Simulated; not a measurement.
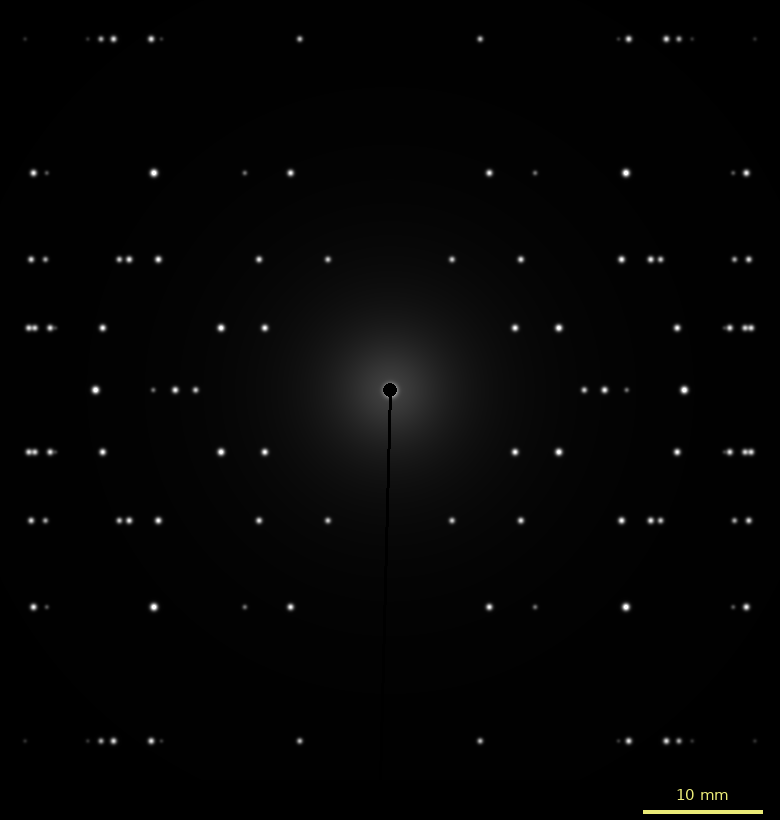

Simulated X-ray rotation photograph: Cu Kα radiation (λ = 1.5418 Å), cylindrical film of radius 28.65 mm unrolled, rotation axis vertical and normal to the beam, kinematic intensities without Lorentz or polarisation factors, the film spanning ±63° about the beam; spots down to d = 1.33 Å.

### Measure the layer lines and find the identity period along the axis.

The first layer line lies 5.2 mm from the equator, so tan ν = 0.183, sin ν = 0.180 and the period is λ/sin ν = 8.58 Å. Further lines follow at 11.0, 18.3, 29.6 mm.

The crystal is LuBO₃, space group R-3c (No. 167), a = 4.95 Å, c = 16.37 Å (hexagonal axes). Structure: the geometry relaxed with the program, DFT, PAW plane waves, pbe.

### About which axis was it rotated?

About [210] (or an equivalent direction), whose length in the conventional cell is 8.577 Å.

Cost: the run behind this (10 atoms in its input) took 60 s of wall time on 2 threads (processor not recorded). Launch command: `dft run input.yaml --threads 2 --pin off --max-ram 3584MiB --backend cpu --events-out ev --progress --plain --runs-dir out`. The program was a development build.
